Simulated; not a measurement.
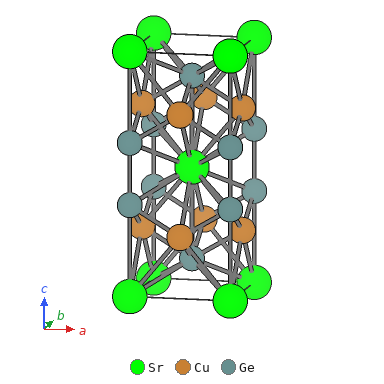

System: SrCu₂Ge₂, space group I4/mmm (No. 139). The picture shows the conventional cell.

The given structure:
```
Sr Cu Ge
1.0
    -2.12126    2.12126    5.11668
     2.12126   -2.12126    5.11668
     2.12126    2.12126   -5.11668
Sr Cu Ge
1 2 2
Direct
  0.00000 0.00000 0.00000
  0.25000 0.75000 0.50000
  0.75000 0.25000 0.50000
  0.62698 0.62698 0.00000
  0.37302 0.37302 0.00000
```

Method: volume and cell lengths of one structure relaxed by several density functionals; plane waves with PAW datasets, Γ-centred k mesh. All runs: no spin polarisation.

occupations Gaussian; smearing width 0.1 eV.

The space group named is that of the starting cell.

What does the calculation give for the volume by functional? The cases: PBE; PBE+D3(BJ); LDA.

LDA gives 17.34 Å³/atom, PBE+D3(BJ) 18.07 Å³/atom and PBE 18.96 Å³/atom.

```json
{"functional": "PBE", "volume (Å³/atom)": "18.96"}
{"functional": "PBE+D3(BJ)", "volume (Å³/atom)": "18.07"}
{"functional": "LDA", "volume (Å³/atom)": "17.34"}
```

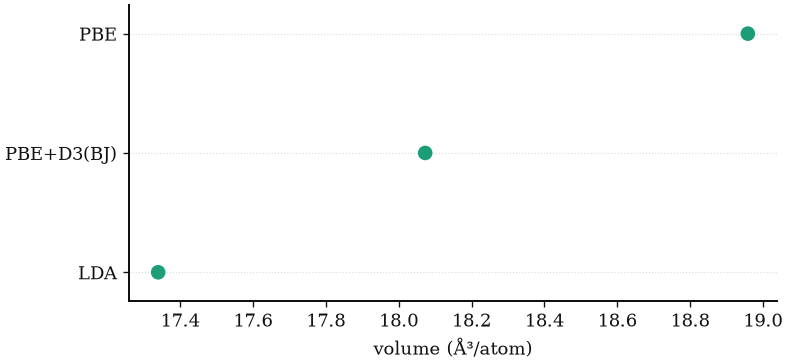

Wall time of the runs with 5 atoms in the input, where recorded: LDA cell relaxation, 3.4 min; PBE+D3(BJ) cell relaxation, 4 min; PBE cell relaxation, 4.6 min. They ran on one thread of AMD EPYC 7R43 (Zen 3). This isn't a like-for-like benchmark. The hosts were shared, and the program was a development build.
